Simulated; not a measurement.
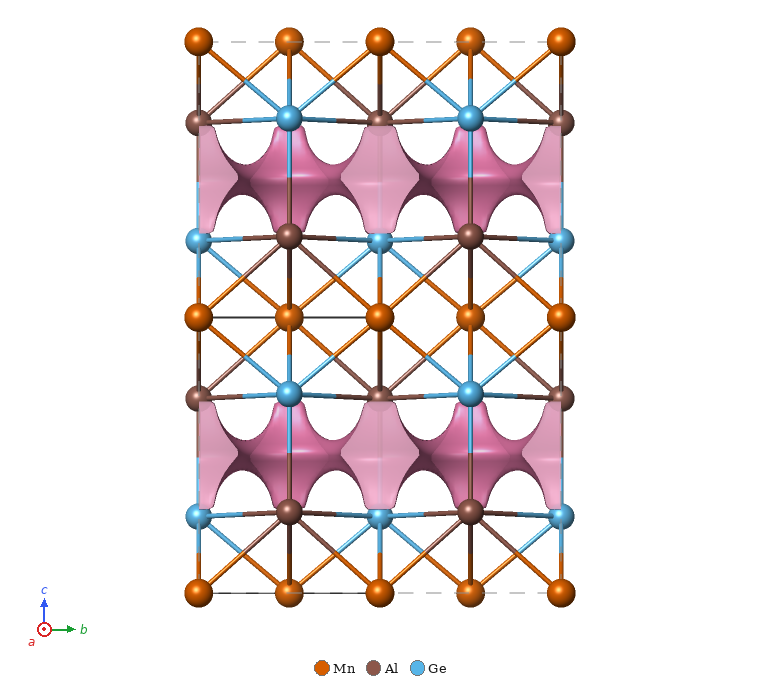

The pink surface encloses the points that the centre of a probe sphere of radius 0.40 Å can occupy in MnAlGe (P4/nmm), computed on a grid of about 0.11 Å (2×2×2 cells shown, view along the a axis; pale faces close the region where the box cuts it).

Hard-sphere model; covalent radii (Cordero): Mn 1.39 Å, Al 1.21 Å, Ge 1.20 Å.

Source of the atomic positions: coordinates from a relaxation at fixed volume with DFT PBE, scalar-relativistic, plane waves, PAW.

```
Mn Al Ge
1.0
     3.84938    0.00000    0.00000
     0.00000    3.84938    0.00000
     0.00000    0.00000    5.85527
Mn Al Ge
2 2 2
Cartesian
  0.0000 0.0000 0.0000
  1.9247 1.9247 0.0000
  1.9247 0.0000 4.1326
  0.0000 1.9247 1.7227
  1.9247 0.0000 1.6269
  0.0000 1.9247 4.2284
```

Describe the connectivity of the accessible space.

Answer. Where they connect, they form a two-dimensional network in layers parallel to (001).

What share of the cell can the probe's centre reach?

Answer. About 8 % of the volume (6.9 Å³ of 86.8 Å³).

Give the largest included and the largest free sphere.

Answer. The largest sphere that fits anywhere has a diameter of 2.12 Å; the largest that can travel through the crystal, about 1.2 Å.

How does the connectivity change as the probe shrinks?

Answer. Below a radius of about 0.61 Å the space forms a two-dimensional network in layers parallel to (001). Below a radius of about 0.17 Å the space forms a three-dimensional network. These are grid estimates, good to about 0.05 Å.

Run time: the PBE fixed-volume relaxation behind this (6 atoms in its input) needed 45 s (wall time) on one thread (processor not recorded). Launch command: `dft run input.yaml --threads 1 --pin off --max-ram 2560MiB --backend cpu --events-out ev --progress --plain --runs-dir out`. The program was a development build.
